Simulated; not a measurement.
# Band-structure calculation of MnS

MnS (F-43m, 2 atoms in the cell), computed with DFT PBEsol, scalar-relativistic, plane waves, PAW, spin-polarised.

The structure derives from an entry of the Crystallography Open Database. Figures and captions count atoms from 1; the log counts them from 0 in places.

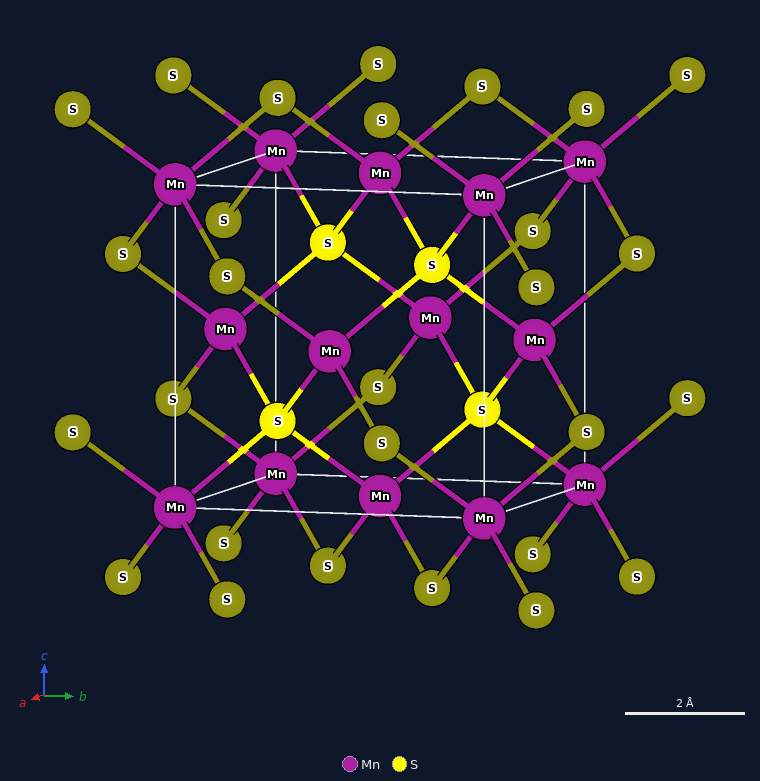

**Figure 1.** The structure (ball-and-stick view of the cell 4 times as large as that of the calculation, set on its symmetry axes, seen slightly off an axis; neighbours outside the cell are drawn fainter). Near neighbours in the crystal (not all of them lie inside the picture): Mn has 4 S at 2.37 Å; S has 4 Mn at 2.37 Å.

Key numbers:

```csv
quantity,value
outcome,converged
space group (tolerance 0.01 Å),F-43m (216)
electrons treated,21
free energy,−4754.3311 eV
Fermi energy,8.058 eV
gap on the k-point mesh,none (metallic)
net moment of the cell,4.61 μB
integrated absolute moment,4.61 μB
pressure,−0.02 GPa
largest force (length of the vector),under 0.001 eV/Å
hardware,"1 thread of Intel Xeon @ 2.50GHz (Skylake/Cascade Lake), 192 GiB of memory available, shared host"
wall time,91 s
peak memory,0.49 GiB
```

Remarks:

The program warns: no lower state was ruled out.

Input file:
```yaml
crystal:
  lattice:
    - [0.0, 2.7319313084, 2.7319313084]
    - [2.7319313084, 0.0, 2.7319313084]
    - [2.7319313084, 2.7319313084, 0.0]
  atoms:
    - { symbol: Mn, position: [0.0, 0.0, 0.0], spin: 4.29 }
    - { symbol: S, position: [0.25, 0.25, 0.25] }
basis:
  ecutwfc: 420
kpoints:
  mp_grid: { grid: [14, 14, 14] }
  band_path:
    path:
      - [[0.0, 0.0, 0.0], [-0.5, -0.5, 0.0], [-0.375, -0.375, 0.25]]
      - [[-0.375, 0.0, 0.375], [0.0, 0.0, 0.0], [0.0, 0.0, 0.5], [-0.5, -0.25, 0.25], [-0.5, -0.5, 0.0]]
    npoints: 14
hamiltonian:
  xc: pbesol
scf:
  occupations: { method: gaussian, width: 0.1 }
  n_extra_bands: 6
output:
  forces: true
  stress: true
  eigenvalues: true
  populations: true
  dos: { projected: true, de: 0.02, nscf_kmesh: { grid: [21, 21, 21] } }
  bader: true
  write_density: true
  write_potential: true
  elf: true
  volumetric_format: npy
magnetization:
  spin_polarized: true
checkpoint:
  read: start.run
  write: ck
  compress: false
  write_wavefunctions: false
  write_every: 100000
```

Run as:
```bash
dft run input.yaml --threads 1 --pin off --max-ram 2560MiB --backend cpu --events-out ev --progress --plain --runs-dir out
```

Log:
```
Warning: checkpoint.read: spin seed differs: saved 975da93c5b5e…, current 726c28c306c2…; the loaded state replaces the seed-built initial guess (but the starting_ns of a DFT+U solve that opens without the state's occupation matrices), so the run may converge into the producing seed's basin, or, where the symmetry group that follows from this deck's starting moments and starting_ns does not hold the saved magnetisation, lose that magnetisation at its first build. Where atoms have moved since the state was saved, this difference can also decide whether moments are moved with them. A self-consistent run of this deck without the state starts from its starting moments and, under a DFT+U term, its starting_ns
scf.n_extra_bands = 6 over 11 filled bands (N_el = 21.0): the run solves 17 bands
Engine: dft, x86_64-unknown-linux-gnu
Pseudopotentials: kind: paw
Pseudopotential: Mn, paw, valence charge 15, recommended cutoff 420 eV (normal), Mn.paw
Pseudopotential: S, paw, valence charge 6, recommended cutoff 420 eV (normal), S.paw
Functional definition: PBEsol
  exchange = pbesol_x
  correlation = pbesol_c
Crystal: 2 atoms, lattice volume = 40.779 Å³
Basis set: ecut = 420 eV, 821 PW (Γ), exchange–correlation on 54×54×54 points (8 copies of the dense FFT grid, shifted against one another)
Bands: 17, of which v1, the nominal top of the filled ones, is band 11 counted from 1 (10 counted from 0)
Symmetry: 24 space group operations
Space group: F-43m (ITA 216), of the structure as read, at distance tolerance 3.4e-5 Å
Magnetic group: BNS 216.74 (UNI 1576), of the structure as read, at distance tolerance 3.4e-5 Å
k-points: 104 of 2744 (time reversal used)
Non-local potential: Mn, projectors of the file, l = 0: 3, l = 1: 2, l = 2: 3, l = 3: 1
Non-local potential: S, projectors of the file, l = 0: 2, l = 1: 2, l = 2: 2
PAW form: soft (Blöchl's): semilocal exchange-correlation on the pseudo side does not see the compensation charge
PAW frozen core: Mn, regenerated for the run's functional, and the local potential with it (the file was generated under x = pbe(κ = 0.804, μ = 0.2195149727645171), c = pbe(β = 0.06672455060314922))
PAW frozen core: S, regenerated for the run's functional, and the local potential with it (the file was generated under x = pbe(κ = 0.804, μ = 0.2195149727645171), c = pbe(β = 0.06672455060314922))
PAW one-centre angular grid: Mn, 590 points (default); XC on 64 Gauss nodes
PAW one-centre angular grid: S, 110 points (default); XC on 64 Gauss nodes
Initial density: read from a saved state, or passed on in memory by an earlier SCF of this step, an earlier step, the calling program or the single point that the run made first
Stability of the state it starts from, as read at its close in the collinear treatment: not read negative (Ritz values of 1 − χ₀K, real part plus size of imaginary part, from 0.38 to 0.70, by its mixing steps under the symmetry group of the SCF that read it); its run was given moments
Starting moments: Σ|m| = 4.29 μB on 1 of 2 sites; this step starts from the density that it was given
Initial wavefunctions: pseudopotential atomic-orbital guess
Functional: x = pbesol(κ = 0.804, μ = 0.12345679012345678), c = pbesol(β = 0.046)
iter 1 solved again at ethr=1.07e-7 eV; its pass at ethr=3.10e-3 eV (dr2=2.25e-5 eV) is discarded
SCF iter   1: F=—  HF=-4754.331087 eV  |F-HF|=—  |Δ(HF+E_count)|=         —  Δρ=2.54e-7 (↑2.54e-7 ↓1.75e-7)  dr2=4.77e-12  dr2_m=1.39e-11  M=4.606 μB ∫|m|=4.606 μB  β_m=0.30  ethr=1.07e-7  ⟨swp⟩=3.0  Hψ=27763  notcnv=0
eigensolver tolerance schedule: the retry pair's looser diagonalisation over-reported the residual by 4709372.92 of it (diagonalisation noise at an unbounded share of the residual, at the tolerance the schedule requests for it); recorded, not acted on — ethr = c·dr2/N_el stays at c = 1.0e-1
preconditioner: auto → Kerker (q_TF=auto, 2.443 Å⁻¹)  [metal: Δε(μ)=0.002 eV  Ē_g=9.519 eV  σ=0.100 eV  W_gap=0.01  n_scr=14 (ndim 8)  ℏωp=21.0 eV  f_vac=0.011  D(μ)=1.43/eV (n_scr^D=14)]
spin=Collinear: Kerker preconditioning applied to the charge; magnetization (m = ρ↑ − ρ↓) channel mixes plain (no charge-response kernel on spin).
SCF iter   2: F=-4754.331087 eV  HF=-4754.331087 eV  |F-HF|=1.55e-11  |Δ(HF+E_count)|=  8.83e-10  Δρ=1.25e-7 (↑1.25e-7 ↓8.50e-8)  dr2=1.53e-11  dr2_m=2.78e-13  M=4.606 μB ∫|m|=4.606 μB  ethr=1.00e-12  ⟨swp⟩=8.7  Hψ=19989  notcnv=0
SCF 1 converged in 2 iterations: F = -4754.331087 eV  dr2 = 1.53e-11
  greatest PAW one-centre occupation: 1.003 electrons in one spin orbital (limit 2), on the Mn atom at site 0 (counted from 0), in its partial waves of l = 1
NSCF: frozen V_eff on 86 k-points
NSCF: frozen V_eff on 286 k-points
SCF converged after 2 iterations
Magnetization: 4.6063 μB (12.8031 up, 8.1969 down)
Absolute magnetization: 4.6063 μB (∫|ρ↑−ρ↓|, with the PAW one-centre terms)
Spin contamination: 0.0350 ħ² per cell (⟨S²⟩ above its minimum at these occupations)
Per-site moments (μB) at R_I (Å): [(3.8962412926762395, 0.9759427897182398), (0.09096872013448039, 0.9759427897182398)]
Free energy (F): -4754.331087 eV
Harris-Foulkes:  -4754.331087 eV  (|F-HF|=1.55e-11)
Internal energy: -4754.323958 eV  (E = F + TS)
E sigma→0 (E₀):  -4754.327523 eV
Entropy (-TS):   -0.007129 eV (-3.565 meV/atom)
Fermi energy:    8.057795 eV
--- Per-component energies (eV) ---
  E_band       = -341.163166
  E_kinetic    = 406.947065
  E_local      = -2727.700913  (includes V_loc(G=0)·N_el)
  E_nonlocal   = 280.168632
  E_hartree    = 1119.217307
  E_xc         = -206.547167
  E_vxc        = -229.222404  (∫ρ·V_xc dr)
  E_paw        = -1859.585772  (= ΣΔE_a)
  E_vpaw       = -309.790386  (= ΣTr[D̂ρ^β])
  E_aug_tail   = -0.000009  (compensation charges beyond the density's cutoff)
  E_ewald      = -1767.054701
  E_core_change = 0.231600  (= ΣΔE_core)
  E_smearing   = -0.007129  (= −TS)
  E_closure    = 0.000000  (closes the sum)
  Σ components = -4754.331087   (vs F -4754.331087, Δ=0.00e0)
--- Forces (eV/Å), atoms counted from 1 ---
  atom   1  Mn     0.00000000    -0.00000000    -0.00000000
  atom   2  S     -0.00000000     0.00000000     0.00000000
  max |Σ_I F_I| component: 1.85e-17 eV/Å
--- Stress (GPa, compression-positive) ---
       -0.023647       0.000000      -0.000000
        0.000000      -0.023647       0.000000
       -0.000000       0.000000      -0.023647
  P = ⅓ Tr σ = -0.0236 GPa (-0.236 kbar)
--- Band table (eV; the first three rows and the last of 208) ---
  k-point 0 ↑: bands = ["-73.3138", "-42.1892", "-42.1892", "-42.1892", "-6.0982", "3.1540", "3.1540", "3.1540", "5.1046", "5.1046", "8.8038", "8.8038", "8.8038", "9.3881", "14.0874", "14.0874", "14.0874"]
  k-point 1 ↑: bands = ["-73.3137", "-42.1895", "-42.1893", "-42.1893", "-6.0634", "3.0934", "3.1680", "3.1680", "5.1005", "5.1005", "8.3981", "8.7457", "8.7457", "9.7727", "14.0346", "14.1776", "14.1776"]
  k-point 2 ↑: bands = ["-73.3137", "-42.1902", "-42.1894", "-42.1894", "-5.9639", "2.9296", "3.2062", "3.2062", "5.0932", "5.0932", "7.7629", "8.5866", "8.5866", "10.3324", "13.9524", "14.4001", "14.4001"]
  k-point 103 ↓: bands = ["-68.9384", "-37.8951", "-37.8934", "-37.8921", "-4.7867", "3.3607", "3.7706", "4.4971", "7.8871", "8.6265", "9.3375", "9.6041", "10.1796", "14.0694", "15.4800", "16.2731", "16.5037"]
--- Löwdin populations: 2 sites ---
  site symbol       q [e]    m [muB]
     0     Mn     14.0362     4.2913
     1      S      6.7652     0.2368
  spilling = 0.009458 (of n_electrons = 21.000000)
--- Bader charges: 2 sites ---
  site symbol  charge [e]  shift [e]    m [muB]
     0     Mn      1.0814     0.0007     4.2651
     1      S     -1.0814     0.0007     0.3412
  estimated error of the sums over rays = 3.1e-4 e
```

File bader_charges.tsv:
```
# site	symbol	x_ang	y_ang	z_ang	partial_charge_e	electrons	volume_ang3	relative_density_drop	shared_charge_e	partial_wave_shift_e	spin_moment_mub
# quadrature_error_electrons = 3.1e-4
0	Mn	0.0000	0.0000	0.0000	1.08137	23.91863	14.11	-	1.08137	0.00072	4.26510
1	S	1.3660	1.3660	1.3660	-1.08137	17.08137	26.67	-	-1.08137	0.00072	0.34119
```

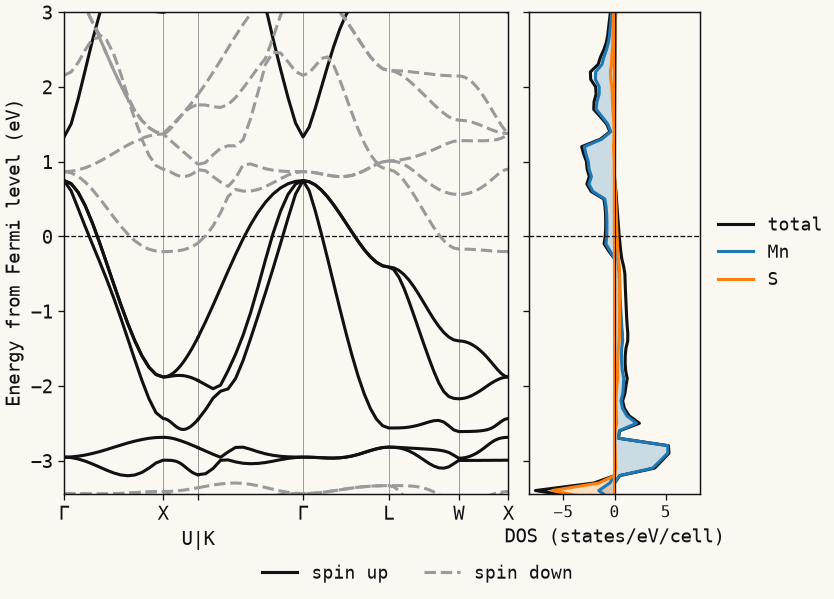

**Figure 2.** Band structure along Γ–X–U|K–Γ–L–W–X and density of states (projected on Löwdin-orthogonalised atomic shells), with energies from the Fermi level. Bands cross the Fermi level: a metal at this level of theory.

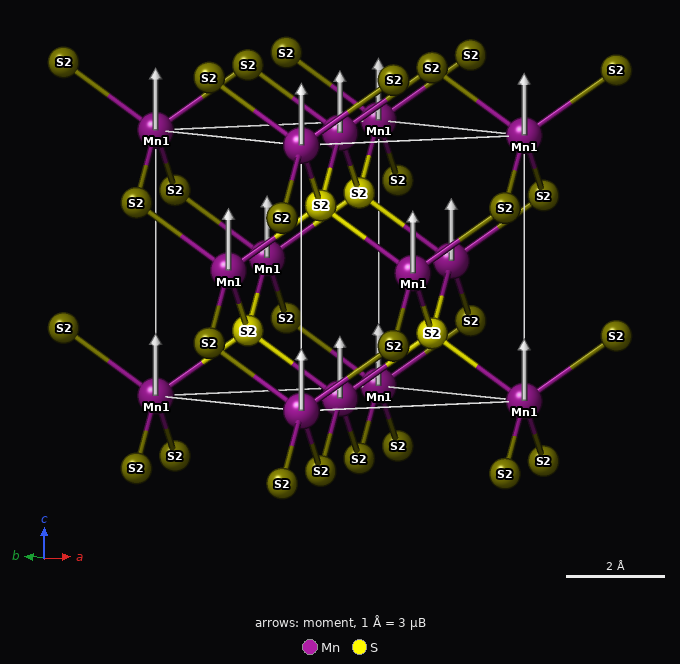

**Figure 3.** Magnetic moments of the sites as white arrows (ball-and-stick view of the cell 4 times as large as that of the calculation, set on its symmetry axes, seen at an oblique angle; neighbours outside the cell are drawn fainter; atoms are numbered from 1 in the order of the input); small moments hardly show. The run is collinear, so the axis drawn is arbitrary. Site moments: Mn1 (3.90 μB); S2 (0.09 μB). They are counted near the atoms and needn't add up to the moment of the cell.

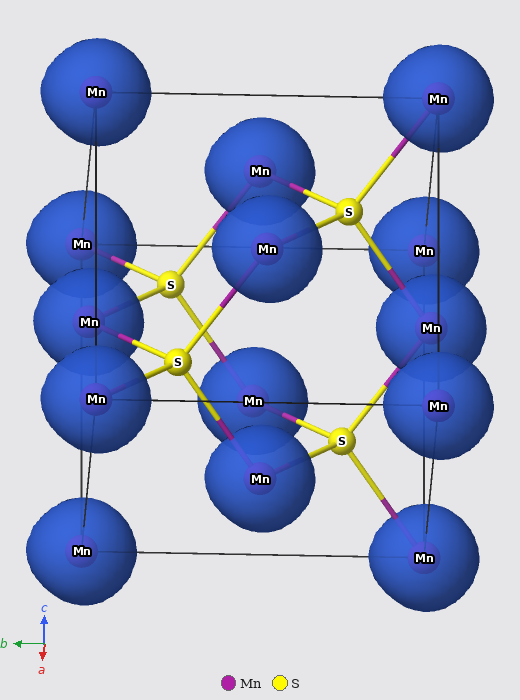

**Figure 4.** Isosurface of the magnetisation density (up minus down) at +0.3 e/Å³ (blue), seen at an oblique angle. Sticks mark near contacts. The outline is the cell set on symmetry axes. The cell of the calculation (2 atoms) carries 4.6 μB net. In a PAW calculation such maps are meaningful between the atoms, not at the nuclei.

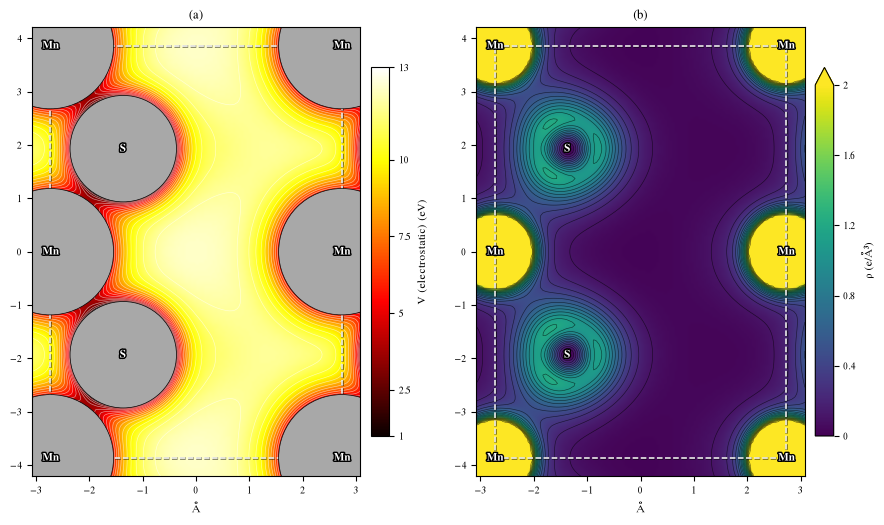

**Figure 5.** (a) electrostatic potential (local pseudopotential plus Hartree) felt by an electron; (b) valence pseudo-density on the (101) plane of the conventional cell. Grey discs, where drawn, cover atomic cores. The section cuts through Mn and S sites. Mn–S (2.37 Å): the density is about 0.5 e/Å³ at the midpoint. Away from the nuclei the density in this plane falls to 0.02 e/Å³ at its lowest. Outside the cores the potential energy rises away from the atoms and is highest about 2.4 Å from the nearest atoms; outside the discs it spans about 11 eV, and its zero is arbitrary.
